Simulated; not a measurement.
Given this structure:

```cif
data_structure
_symmetry_space_group_name_H-M 'P 1'
_symmetry_Int_Tables_number 1
_cell_length_a 2.7443
_cell_length_b 2.7443
_cell_length_c 7.1411
_cell_angle_alpha 90.000
_cell_angle_beta 90.000
_cell_angle_gamma 120.000
_cell_volume 46.58
loop_
_atom_site_label
_atom_site_type_symbol
_atom_site_fract_x
_atom_site_fract_y
_atom_site_fract_z
_atom_site_occupancy
Mo1 Mo 0.00000 0.00000 0.00000 1
Mo2 Mo 0.66667 0.33333 0.33333 1
Mo3 Mo 0.33333 0.66667 0.66667 1
```

Before looking at a picture, describe the arrangement of atoms.

The element is molybdenum. The symmetry is that of R-3m (No. 166), on a rhombohedral (trigonal R) lattice. The cell holds three atoms. The coordination shell of Mo holds twelve Mo in a cuboctahedral arrangement at 2.74 to 2.86 Å. The bonds build a three-dimensional framework.

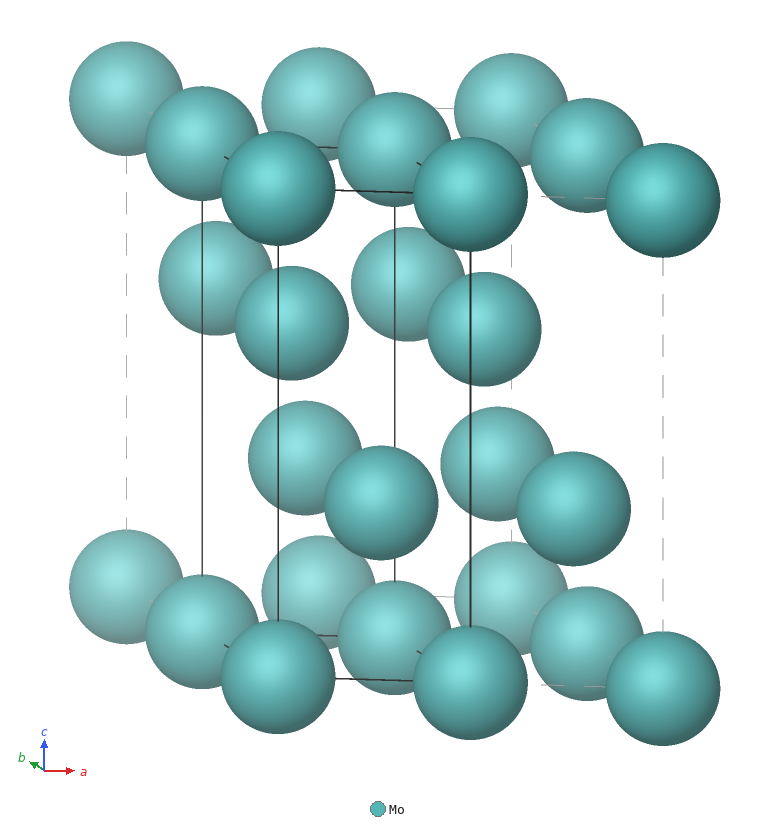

A spheres-only rendering, viewed slightly off an axis. The picture spans 2×2×1 cells, one conventional unit cell being drawn with solid lines. Colours: molybdenum teal.

It goes back to a structure as deposited in the Crystallography Open Database. The cell was then strained or its atoms displaced on purpose. It was run through an electronic-structure code as a DFT input.

At this level of theory the cell isn't at rest (compressed, at 9 GPa), so its distances can differ from those at equilibrium, the more so the softer the solid.

The PBE single point behind this took 13 s of wall time on one thread (processor not recorded). The program was a development build.
